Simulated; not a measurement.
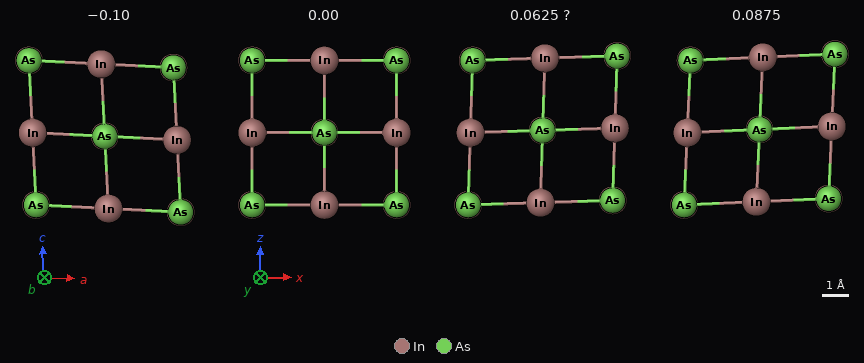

Crystalline InAs (Fm-3m): the cell is strained in shear in the xz plane, with the atoms kept at their fractional coordinates. x, y and z are the Cartesian axes of the input. The picture is a ball-and-stick view of the conventional cell (4 times the calculation's cell), seen along the b axis. Lengths and directions refer to the drawn axes.

Computed with an electronic-structure code, DFT r2SCAN, scalar-relativistic, plane waves, PAW. (plane-wave cutoff 500 eV; k-point mesh 14 × 14 × 14; occupations gaussian; smearing width 0.15 eV; no spin polarisation). Energies (free energies at the smearing named) are counted from the cell as listed in its source, which wasn't relaxed.

```tsv
engineering shear strain	E − E(ref) (meV/atom)
−0.1000	15.0
−0.0500	3.9
0.0000	0.0
0.0250	1.0
0.0625	?
0.0750	8.7
0.0875	11.7
```

### Estimate the missing energy from the other rows, and compare with the calculation.

A straight line between the two neighbours gives 6.8 meV/atom. A cubic through the four nearest rows (0.0000, 0.0250, 0.0750, 0.0875) gives, with Lagrange weights, (−0.0714)(0.0) + (0.2500)(1.0) + (1.2500)(8.7) + (−0.4286)(11.7) = 6.1 meV/atom. The calculation gives 6.1 meV/atom, so the cubic is right to the digits shown and the straight line 0.7 meV/atom too high, as the curve bends upwards here.

The whole profile:

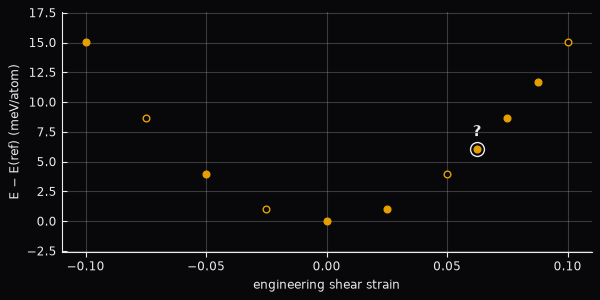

Cost: 7 of the runs behind this (r2SCAN single point; inputs of 2 atoms) needed 3.6 to 13 s of wall time each (median 13 s), on one thread (processor not recorded). The program was a development build.
